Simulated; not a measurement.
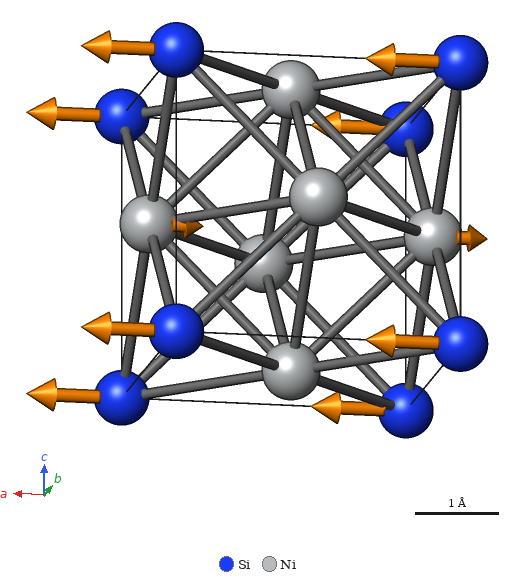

One vibrational mode of a crystal of SiNi$_{3}$ at the zone centre. The orange arrows are the displacements of the atoms (eigenvector over the root of the mass), of arbitrary overall length and sign. Style: ball-and-stick. Shown: the cell of the calculation, from a free direction.

All numbers below come from DFT PBE, scalar-relativistic, plane waves, PAW.

Input
```yaml
crystal:
  lattice:
    - [3.5084773628, 0.0, 0.0]
    - [0.0, 3.5084773628, 0.0]
    - [0.0, 0.0, 3.5084773628]
  atoms:
    - { symbol: Si, position: [0.0, 0.0, 0.0] }
    - { symbol: Ni, position: [0.0, 0.5, 0.5] }
    - { symbol: Ni, position: [0.5, 0.0, 0.5] }
    - { symbol: Ni, position: [0.5, 0.5, 0.0] }
basis:
  ecutwfc: 420
kpoints:
  mp_grid: { grid: [14, 14, 14] }
hamiltonian:
  xc: pbe
scf:
  occupations: { method: fermi_dirac, width: 0.15 }
output:
  eigenvalues: true
phonons:
  method: dfpt
  eigenvectors: true
  qmesh: [2, 2, 2]
  temperatures: { t_max: 1000, t_step: 100 }
  qpath:
    path:
      - [[0.0, 0.0, 0.0], [0.0, 0.5, 0.0], [0.5, 0.5, 0.0], [0.0, 0.0, 0.0], [0.5, 0.5, 0.5], [0.0, 0.5, 0.0]]
      - [[0.5, 0.5, 0.5], [0.5, 0.5, 0.0]]
    npoints: 8
```

Launched with:
```bash
dft run input.yaml --threads 1 --pin off --max-ram 2560MiB --backend cpu --events-out ev --progress --plain --runs-dir out
```

The frequencies depend somewhat on the k-mesh and the smearing.

### What mode is this, and where does it lie in the spectrum?

This is the T₁u mode (triply degenerate; one member of the set is drawn) at 27.9 meV, optical level 2 of 3, counted from below, infrared-active by symmetry. All motion is along a; the kinetic energy is shared as Si 72 %, Ni 28 %. The crystal is a metal, so free carriers screen the infrared response.
